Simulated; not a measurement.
System: CsBrO₃, space group R3m (No. 160).

The cell holds 5 atoms.

How it was computed, with an electronic-structure code: volume and cell lengths of one structure relaxed by several density functionals; plane waves with PAW datasets, Γ-centred k mesh. All runs: no spin polarisation.

```csv
setting,value
occupations,Gaussian
smearing width,0.02 eV
```

The space group named is that of the starting cell.

What does the calculation give for the volume by functional? The cases: LDA; PBE; PBE+D3(BJ).

LDA gives 17.80 Å³/atom, PBE+D3(BJ) 20.77 Å³/atom and PBE 22.22 Å³/atom. The gap on the k mesh, in eV, is 3.714 for LDA, 4.271 for PBE and 4.124 for PBE+D3(BJ).

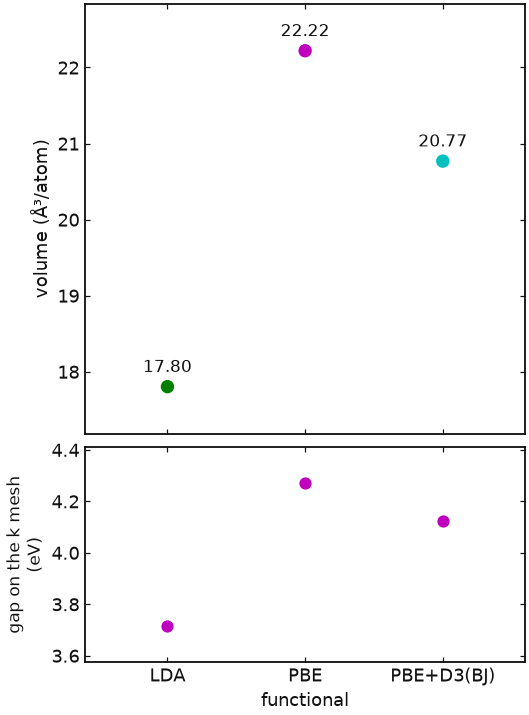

Cost: 3 of the runs behind this (inputs of 5 atoms) took 28 s to 2.2 min of wall time each, on one thread of AMD EPYC 7R43 (Zen 3). The hosts were shared, and the program was a development build.
